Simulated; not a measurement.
## Single-point calculation of Ta₄HO

System: Ta₄HO (slab, 6 atoms in the cell).
Method: DFT, PBEsol, plane waves, PAW, no spin polarisation.

The structure derives from an entry of the Crystallography Open Database. Some settings of this run were made unusual or wrong on purpose.

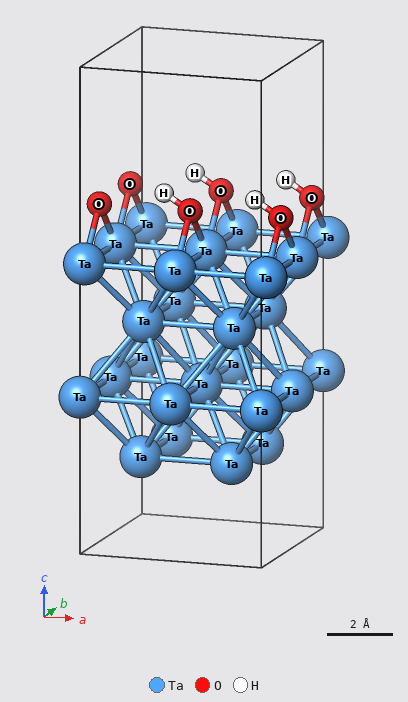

The input geometry (ball-and-stick view of the 2 × 2 repeat of the cell, with the vacuum cut short, seen slightly off an axis). An atom can appear more than once, as a periodic image.

**Outcome**

```json
{"quantity": "outcome", "value": "converged"}
{"quantity": "electrons treated", "value": "59"}
{"quantity": "free energy", "value": "−39800.5245 eV"}
{"quantity": "Fermi energy", "value": "4.035 eV"}
{"quantity": "gap on the k-point mesh", "value": "none (metallic)"}
{"quantity": "largest force (length of the vector)", "value": "0.570 eV/Å"}
{"quantity": "hardware", "value": "2 threads of Arm Neoverse V1, 24 GiB of memory available, shared host"}
{"quantity": "wall time", "value": "27 s (CPU time 53 s)"}
{"quantity": "peak memory", "value": "0.59 GiB"}
```

**Remarks**

A setting was made wrong on purpose: an extremely tight threshold (`scf.convergence.dr2_threshold`). The threshold was met all the same, at the cost of more iterations.

**Input**
```yaml
crystal:
  lattice:
    - [2.952588334, 0.0, 0.0]
    - [0.0, 2.952588334, 0.0]
    - [0.0, 0.0, 26.1433856992]
  atoms:
    - { symbol: Ta, position: [0.5, 0.5, 0.3251300386] }
    - { symbol: Ta, position: [0.0, 0.0, 0.4049894438] }
    - { symbol: Ta, position: [0.5311112345, 0.500006893, 0.4886800338] }
    - { symbol: Ta, position: [0.0502221396, -0.0002034536, 0.5664386299] }
    - { symbol: O, position: [0.0430047715, 0.4998194209, 0.6265435923] }
    - { symbol: H, position: [-0.2431915497, 0.4997543349, 0.6457426746] }
basis:
  ecutwfc: 420
kpoints:
  mp_grid: { grid: [10, 10, 1] }
hamiltonian:
  xc: pbesol
scf:
  occupations: { method: gaussian, width: 0.1 }
  convergence: { dr2_threshold: 1.0e-14 }
  max_iter: 100
output:
  forces: true
  eigenvalues: true
efield:
  axis: 3
  dipole_correction: true
  ramp_width: 0.04
```

Run as:
```bash
dft run input.yaml --threads 2 --pin off --max-ram 5120MiB --backend cpu --events-out ev --progress --plain --runs-dir out
```

**Log**
```
Engine: dft, aarch64-unknown-linux-gnu
Pseudopotentials: kind: paw
Pseudopotential: Ta, paw, valence charge 13, recommended cutoff 420 eV (normal), Ta.paw
Pseudopotential: O, paw, valence charge 6, recommended cutoff 420 eV (normal), O.paw
Pseudopotential: H, paw, valence charge 1, recommended cutoff 420 eV (normal), H.paw
Functional definition: PBEsol
  exchange = pbesol_x
  correlation = pbesol_c
Crystal: 6 atoms, lattice volume = 227.912 Å³
Basis set: ecut = 420 eV, 4315 PW (Γ), exchange–correlation on 40×40×360 points (8 copies of the dense FFT grid, shifted against one another)
Bands: 36, of which v1, the nominal top of the filled ones, is band 30 counted from 1 (29 counted from 0)
Symmetry: 1 space group operations
Space group: P1 (ITA 1), of the structure as read, at distance tolerance 6.1e-5 Å
k-points: 52 of 100 (time reversal used)
Non-local potential: Ta, projectors of the file, l = 0: 3, l = 1: 2, l = 2: 2, l = 3: 1
Non-local potential: O, projectors of the file, l = 0: 2, l = 1: 2, l = 2: 1
Non-local potential: H, projectors of the file, l = 0: 2, l = 1: 1
PAW form: soft (Blöchl's): semilocal exchange-correlation on the pseudo side does not see the compensation charge
PAW frozen core: Ta, regenerated for the run's functional, and the local potential with it (the file was generated under x = pbe(κ = 0.804, μ = 0.2195149727645171), c = pbe(β = 0.06672455060314922))
PAW frozen core: O, regenerated for the run's functional, and the local potential with it (the file was generated under x = pbe(κ = 0.804, μ = 0.2195149727645171), c = pbe(β = 0.06672455060314922))
PAW one-centre angular grid: Ta, 590 points (default); XC on 64 Gauss nodes
PAW one-centre angular grid: O, 110 points (default); XC on 64 Gauss nodes
PAW one-centre angular grid: H, 110 points (default); XC on 64 Gauss nodes
Initial density: superposition of atomic densities (neutral atoms: chi_scale 0, normalization atom), corrected by the library's trained network
Initial wavefunctions: pseudopotential atomic-orbital guess
Functional: x = pbesol(κ = 0.804, μ = 0.12345679012345678), c = pbesol(β = 0.046)
SCF iter   1: F=—  HF=-39800.541918 eV  |F-HF|=—  |Δ(HF+E_count)|=         —  Δρ=6.29e-3  dr2=2.81e-1  ethr=1.77e-3  p=0.059 e·Å  D=4.70e-2 V/Å  ΔV_dip=-1.23 eV  dr2_dipole=1.39e-2  V_vac-E_F(+/−)=3.12/4.35 eV  ⟨swp⟩=7.2  Hψ=8595  notcnv=0
efield: sawtooth ramp at fractional position 0.9654 (placed from the atoms, in the widest stretch of the axis that holds none; the zero of the levels goes with the place), width 0.0400; the density the first Hamiltonian is built on has a dipole p = 0.059 e·Å; the dipole correction subtracts the counter field D = 4.70e-2 V/Å, which shifts the + side's vacuum level by -1.23 eV against the − side's; the planar-averaged density in the ramp window peaks in size at 2.1e-5 e/Å³
preconditioner: auto → LDOS  [metal: Δε(μ)=0.023 eV  Ē_g=4.677 eV  σ=0.100 eV  W_gap=0.13  n_scr=30 (ndim 8)  ℏωp=12.3 eV  f_vac=0.563  D(μ)=5.34/eV (n_scr^D=16)  β→1.0]
SCF iter   2: F=—  HF=-39800.527344 eV  |F-HF|=—  |Δ(HF+E_count)|=   1.46e-2  Δρ=2.60e-3  dr2=3.69e-2  ethr=4.77e-4  p=0.080 e·Å  D=6.37e-2 V/Å  ΔV_dip=-1.66 eV  dr2_dipole=2.08e-3  V_vac-E_F(+/−)=3.02/4.69 eV  ⟨swp⟩=2.1  Hψ=3043  notcnv=0  defer=27
SCF iter   3: F=—  HF=-39800.525053 eV  |F-HF|=—  |Δ(HF+E_count)|=   2.29e-3  Δρ=9.52e-4  dr2=5.44e-3  ethr=6.26e-5  p=0.078 e·Å  D=6.15e-2 V/Å  ΔV_dip=-1.61 eV  dr2_dipole=7.00e-5  V_vac-E_F(+/−)=2.99/4.60 eV  ⟨swp⟩=2.0  Hψ=2550  notcnv=0  defer=27
SCF iter   4: F=—  HF=-39800.524595 eV  |F-HF|=—  |Δ(HF+E_count)|=   4.58e-4  Δρ=2.83e-4  dr2=3.52e-4  ethr=9.21e-6  p=0.078 e·Å  D=6.23e-2 V/Å  ΔV_dip=-1.63 eV  dr2_dipole=7.78e-6  V_vac-E_F(+/−)=3.00/4.63 eV  ⟨swp⟩=2.0  Hψ=2579  notcnv=0  defer=27
SCF iter   5: F=—  HF=-39800.524571 eV  |F-HF|=—  |Δ(HF+E_count)|=   2.42e-5  Δρ=1.02e-4  dr2=2.09e-5  ethr=5.96e-7  p=0.079 e·Å  D=6.27e-2 V/Å  ΔV_dip=-1.64 eV  dr2_dipole=4.77e-8  V_vac-E_F(+/−)=2.99/4.63 eV  ⟨swp⟩=2.2  Hψ=2666  notcnv=0  defer=27
SCF iter   6: F=—  HF=-39800.524590 eV  |F-HF|=—  |Δ(HF+E_count)|=   1.92e-5  Δρ=3.23e-5  dr2=4.43e-6  ethr=3.55e-8  p=0.079 e·Å  D=6.26e-2 V/Å  ΔV_dip=-1.64 eV  dr2_dipole=3.96e-7  V_vac-E_F(+/−)=2.99/4.63 eV  ⟨swp⟩=2.9  Hψ=2841  notcnv=0  defer=27
SCF iter   7: F=—  HF=-39800.524453 eV  |F-HF|=—  |Δ(HF+E_count)|=   1.37e-4  Δρ=1.02e-5  dr2=7.65e-7  ethr=7.51e-9  p=0.079 e·Å  D=6.27e-2 V/Å  ΔV_dip=-1.64 eV  dr2_dipole=2.38e-7  V_vac-E_F(+/−)=2.99/4.63 eV  ⟨swp⟩=2.1  Hψ=2479  notcnv=0  defer=22
SCF iter   8: F=—  HF=-39800.524453 eV  |F-HF|=—  |Δ(HF+E_count)|=   1.82e-7  Δρ=4.08e-6  dr2=7.92e-8  ethr=1.30e-9  p=0.079 e·Å  D=6.27e-2 V/Å  ΔV_dip=-1.64 eV  dr2_dipole=5.85e-9  V_vac-E_F(+/−)=2.99/4.63 eV  ⟨swp⟩=2.0  Hψ=2272  notcnv=0  defer=22
SCF iter   9: F=—  HF=-39800.524454 eV  |F-HF|=—  |Δ(HF+E_count)|=   8.23e-8  Δρ=7.56e-7  dr2=1.99e-9  ethr=1.34e-10  p=0.079 e·Å  D=6.27e-2 V/Å  ΔV_dip=-1.64 eV  dr2_dipole=2.93e-10  V_vac-E_F(+/−)=2.99/4.63 eV  ⟨swp⟩=2.0  Hψ=2490  notcnv=0  defer=22
SCF iter  10: F=—  HF=-39800.524454 eV  |F-HF|=—  |Δ(HF+E_count)|=   9.94e-9  Δρ=2.47e-7  dr2=3.26e-10  ethr=3.37e-12  p=0.079 e·Å  D=6.27e-2 V/Å  ΔV_dip=-1.64 eV  dr2_dipole=2.30e-11  V_vac-E_F(+/−)=2.99/4.63 eV  ⟨swp⟩=2.6  Hψ=3011  notcnv=0  defer=22
SCF iter  11: F=—  HF=-39800.524454 eV  |F-HF|=—  |Δ(HF+E_count)|=   1.54e-9  Δρ=8.44e-8  dr2=2.46e-11  ethr=5.52e-13 (applied; sched 1.00e-12)  p=0.079 e·Å  D=6.27e-2 V/Å  ΔV_dip=-1.64 eV  dr2_dipole=3.88e-12  V_vac-E_F(+/−)=2.99/4.63 eV  ⟨swp⟩=2.3  Hψ=2540  notcnv=0  defer=38
SCF iter  12: F=—  HF=-39800.524454 eV  |F-HF|=—  |Δ(HF+E_count)|=  1.02e-10  Δρ=2.44e-8  dr2=1.20e-12  ethr=4.16e-14 (applied; sched 1.00e-12)  p=0.079 e·Å  D=6.27e-2 V/Å  ΔV_dip=-1.64 eV  dr2_dipole=2.13e-14  V_vac-E_F(+/−)=2.99/4.63 eV  ⟨swp⟩=2.4  Hψ=2945  notcnv=0  defer=41
SCF iter  13: F=—  HF=-39800.524454 eV  |F-HF|=—  |Δ(HF+E_count)|=  7.28e-12  Δρ=5.91e-9  dr2=9.29e-14  ethr=2.04e-15 (applied; sched 1.00e-12)  p=0.079 e·Å  D=6.27e-2 V/Å  ΔV_dip=-1.64 eV  dr2_dipole=1.51e-15  V_vac-E_F(+/−)=2.99/4.63 eV  ⟨swp⟩=3.1  Hψ=3666  notcnv=0  defer=41
SCF iter  14: F=—  HF=-39800.524454 eV  |F-HF|=—  |Δ(HF+E_count)|=  2.91e-11  Δρ=1.68e-9  dr2=1.92e-14  ethr=1.00e-12  p=0.079 e·Å  D=6.27e-2 V/Å  ΔV_dip=-1.64 eV  dr2_dipole=4.75e-15  V_vac-E_F(+/−)=2.99/4.63 eV  ⟨swp⟩=11.1  Hψ=8194  notcnv=0
SCF iter  15: F=-39800.524454 eV  HF=-39800.524454 eV  |F-HF|=2.91e-11  |Δ(HF+E_count)|=  1.46e-11  Δρ=4.54e-10  dr2=7.30e-16  ethr=1.00e-12  p=0.079 e·Å  D=6.27e-2 V/Å  ΔV_dip=-1.64 eV  dr2_dipole=5.75e-17  V_vac-E_F(+/−)=2.99/4.63 eV  ⟨swp⟩=4.0  Hψ=5625  notcnv=0
SCF 1 converged in 15 iterations: F = -39800.524454 eV  dr2 = 7.30e-16
  greatest PAW one-centre occupation: 1.000 electrons in one spin orbital (limit 2), on the Ta atom at site 2 (counted from 0), in its partial waves of l = 0
```

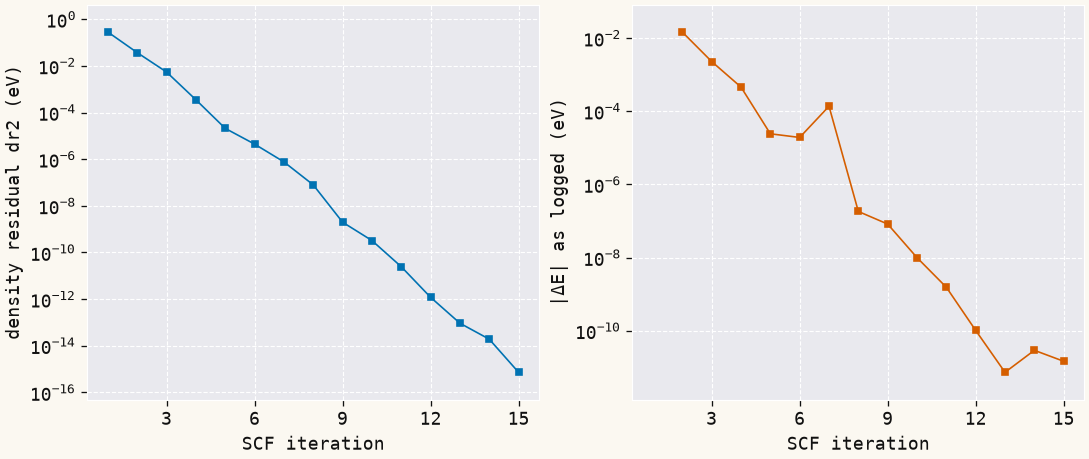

Convergence of the self-consistent field: density residual dr2 and size of the energy change against the SCF iteration. The residual falls at every step.

```
SCF converged after 15 iterations
Free energy (F): -39800.524454 eV
Harris-Foulkes:  -39800.524454 eV  (|F-HF|=2.91e-11)
Internal energy: -39800.499501 eV  (E = F + TS)
E sigma→0 (E₀):  -39800.511977 eV
Entropy (-TS):   -0.024953 eV (-4.159 meV/atom)
Fermi energy:    4.034751 eV
Dipole field:    D = 0.062681 V/Å  (p = 0.078948 e·Å, saw-weighted, corrected)
Work function:   Φ+ = 2.9908 eV   Φ− = 4.6294 eV
Levels:          The Fermi level and band energies are counted from a zero that moves with the ramp; work functions are not
--- Per-component energies (eV) ---
  E_band       = -1252.791113
  E_kinetic    = 1644.390020
  E_local      = -66720.940735  (includes V_loc(G=0)·N_el)
  E_nonlocal   = 117.919382
  E_hartree    = 32556.247078
  E_xc         = -944.386879
  E_vxc        = -913.307889  (∫ρ·V_xc dr)
  E_paw        = -33241.753015  (= ΣΔE_a)
  E_vpaw       = -495.036913  (= ΣTr[D̂ρ^β])
  E_aug_tail   = 0.001919  (compensation charges beyond the density's cutoff)
  E_efield     = 0.002474  (sawtooth field / dipole correction)
  E_vefield    = 1.688944  (∫n·V_field dr)
  E_ewald      = 26787.130381
  E_core_change = 0.889874  (= ΣΔE_core)
  E_smearing   = -0.024953  (= −TS)
  E_closure    = -0.000000  (closes the sum)
  Σ components = -39800.524454   (vs F -39800.524454, Δ=0.00e0)
--- Forces (eV/Å), atoms counted from 1 ---
  atom   1  Ta    -0.06107822     0.00007286     0.56670366
  atom   2  Ta     0.05968038     0.00027990    -0.55493766
  atom   3  Ta    -0.00394081    -0.00076232    -0.00265830
  atom   4  Ta     0.00410761     0.00004224    -0.01160598
  atom   5  O     -0.00056575     0.00000719     0.00057221
  atom   6  H      0.00179678     0.00036013     0.00193787
  max |Σ_I F_I| component: 1.18e-5 eV/Å
--- Band table (eV; the first three rows and the last of 52) ---
  k-point 0: bands = ["-64.1086", "-63.9744", "-63.5924", "-63.3664", "-30.8585", "-30.6784", "-30.3458", "-30.3182", "-30.1636", "-30.1484", "-30.1332", "-29.8107", "-29.7952", "-29.7100", "-29.5776", "-29.5328", "-17.3491", "-4.7996", "-3.4635", "-2.0227", "-1.1701", "-0.9784", "-0.5092", "-0.0635", "0.9253", "1.6930", "2.8669", "3.5413", "3.7983", "4.8163", "4.8724", "5.1056", "5.4487", "5.6950", "5.9906", "5.9923"]
  k-point 1: bands = ["-64.1051", "-63.9710", "-63.5892", "-63.3636", "-30.8444", "-30.6703", "-30.3992", "-30.3387", "-30.2407", "-30.1561", "-30.0940", "-29.8774", "-29.7907", "-29.6967", "-29.6289", "-29.5312", "-17.3240", "-4.6817", "-3.2570", "-1.9257", "-1.2664", "-0.8970", "-0.2582", "0.0326", "1.0829", "1.7908", "2.9228", "3.5073", "3.8873", "4.6259", "4.8849", "4.9696", "5.2684", "5.6106", "5.9588", "6.3034"]
  k-point 2: bands = ["-64.0958", "-63.9619", "-63.5807", "-63.3563", "-30.8115", "-30.6544", "-30.5838", "-30.4031", "-30.3206", "-30.1366", "-30.1064", "-30.0063", "-29.7796", "-29.7508", "-29.6895", "-29.5275", "-17.2603", "-4.4419", "-2.7396", "-1.8935", "-1.2550", "-0.5916", "0.1585", "0.3716", "1.5251", "2.1242", "3.0419", "3.3383", "4.0158", "4.2983", "4.5287", "5.0254", "5.3518", "5.3619", "6.0957", "6.2818"]
  k-point 51: bands = ["-64.0381", "-63.9053", "-63.5250", "-63.3034", "-30.9270", "-30.8994", "-30.7254", "-30.7075", "-30.5918", "-30.4239", "-30.3242", "-30.3171", "-30.0582", "-30.0143", "-29.9870", "-29.8074", "-16.7268", "-5.2738", "-2.2237", "-1.6552", "0.0137", "0.1025", "0.8702", "1.0129", "1.0576", "1.2037", "1.9607", "2.4594", "4.0446", "4.7260", "6.2560", "6.3989", "7.0637", "7.4418", "7.7904", "8.4877"]
```
